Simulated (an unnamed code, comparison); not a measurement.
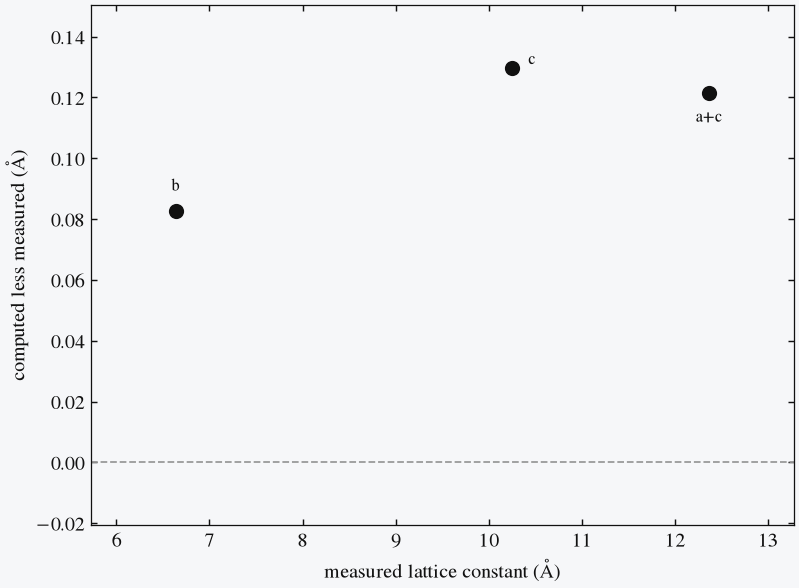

The picture above shows the comparison of calculated and measured values of the lattice constant for Lu₂SiO₅ (monoclinic I2/c), space group C2/c (No. 15). The deviations are plotted against the measured values.

How it was computed, with the unnamed code: density functional and related methods for the ideal system with static nuclei, beside a published experiment.

- method: PBE
- wave cutoff: 420 eV
- k mesh: 4x4x4

The measurement: X-ray diffraction; bulk crystal.

Question: How well does the calculation follow the measurement?

Answer: The mean deviation, computed less measured, is 0.11 Å and the mean absolute deviation 0.11 Å; every computed value is too high.

Note: measured value quoted from an earlier experiment; about the measurement of a+c: Literature experimental value quoted for comparison; a second experiment gives 12.363; same length: the I2/c a axis is the vector a+c of the standard C2/c cell; about the measurement of b: Literature experimental value quoted for comparison; a second experiment gives 6.647; same quantity: the unique axis b is common to both settings; about the measurement of c: Literature experimental value quoted for comparison; a second experiment gives 10.255; same quantity: the c axis is common to the I2/c and C2/c settings.

Notes kept with the whole set of runs made for this paper; some concern runs or levels that aren't shown here:
- Cells, moduli and phonons were computed without spin-orbit coupling.

Cost: 6 of the runs behind this (unnamed code; inputs of 32 atoms) took 8.8 s to 3.5 min of wall time each (median 3.3 min), on 8 threads of Intel Xeon 6975P-C (Granite Rapids). Of these: PBE single point, 8.8 s; PBE+D3(BJ) cell relaxation, 2.5 min; PBE cell relaxation, 3.5 min. This isn't a like-for-like benchmark. The hosts were shared, so the times are rough. The unnamed code was a development build.
